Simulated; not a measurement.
Cell and atoms:

Space group R3m:H (No. 160). a = 3.599 Å, b = 3.599 Å, c = 19.903 Å, α = 90.00°, β = 90.00°, γ = 120.00°
| atom | site | symmetry | x | y | z |
| --- | --- | --- | --- | --- | --- |
| In | 3a | 3m | 0.3333 | 0.6667 | 0.1664 |
| Ga | 3a | 3m | 0.6667 | 0.3333 | 0.3331 |
| P | 3a | 3m | 0.6667 | 0.3333 | 0.2138 |
| P | 3a | 3m | 0.3333 | 0.6667 | 0.0367 |

> Say what kind of structure these coordinates give.

Composition: InGaP2. Space group: R3m (No. 160). Lattice: rhombohedral (trigonal R). The cell has 12 atoms, namely 3 In, 3 Ga, 6 P. The polyhedra are GaP4 tetrahedra and InP4 tetrahedra; they share corners. Each In atom has four P in a distorted tetrahedral arrangement at 2.28 to 2.58 Å around it. Ga is linked to four P in a distorted tetrahedral arrangement at 2.20 to 2.38 Å. P takes two kinds of site: 3a with three In and one Ga in a distorted tetrahedral arrangement (2.28 Å to In, 2.38 Å to Ga); 3a with three Ga and one In in a distorted tetrahedral arrangement (2.20 Å to Ga, 2.58 Å to In). The bonds build a three-dimensional framework.

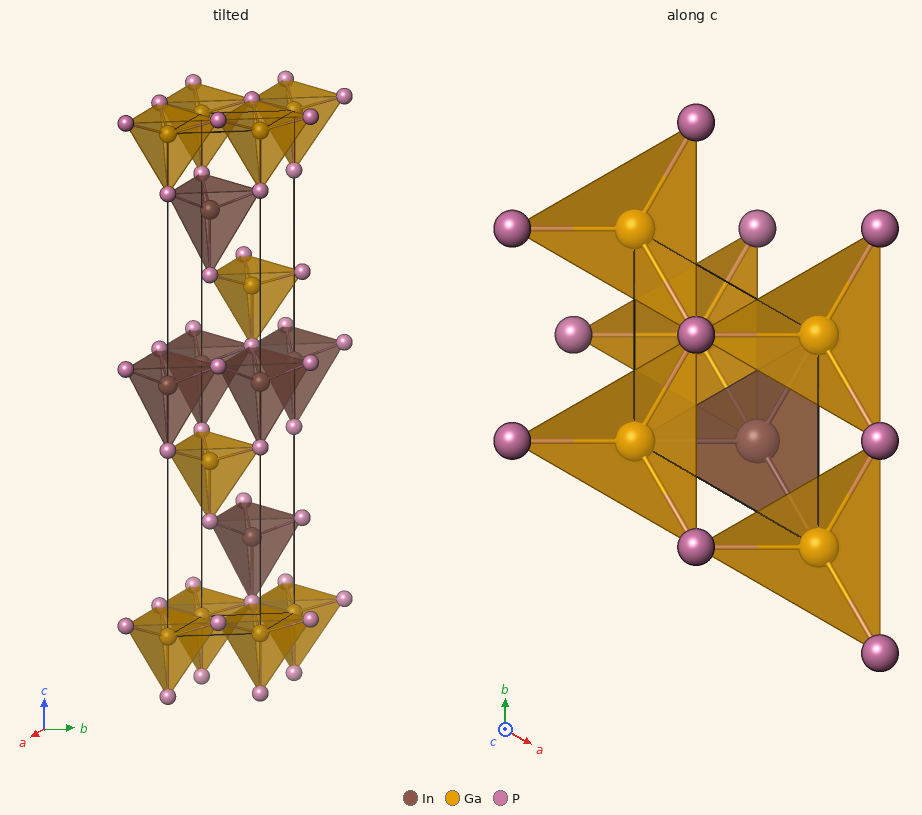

This polyhedral model is shown slightly off an axis and along the c axis. The lines enclose the conventional unit cell; boundary atoms appear with their images. Some atoms of the next cells are drawn as well.

The structure was taken from a structure listed in the Materials Project. The cell was then strained or its atoms displaced on purpose. It was run through an electronic-structure code as a DFT input.

At this level of theory the cell isn't at rest (compressed, at 26 GPa and force components up to 2.6 eV/Å), so its distances can differ from those at equilibrium, the more so the softer the solid.

Time and hardware: the PBEsol single point behind this (4 atoms in its input) took 62 s of wall time on one thread of Intel Xeon at 2.5 GHz (Skylake/Cascade Lake), with a peak memory of 0.55 GiB. Launch command: `dft run input.yaml --threads 1 --pin off --max-ram 2560MiB --backend cpu --events-out ev --progress --plain --runs-dir out`. The host was shared, so the time is rough. The program was a development build.
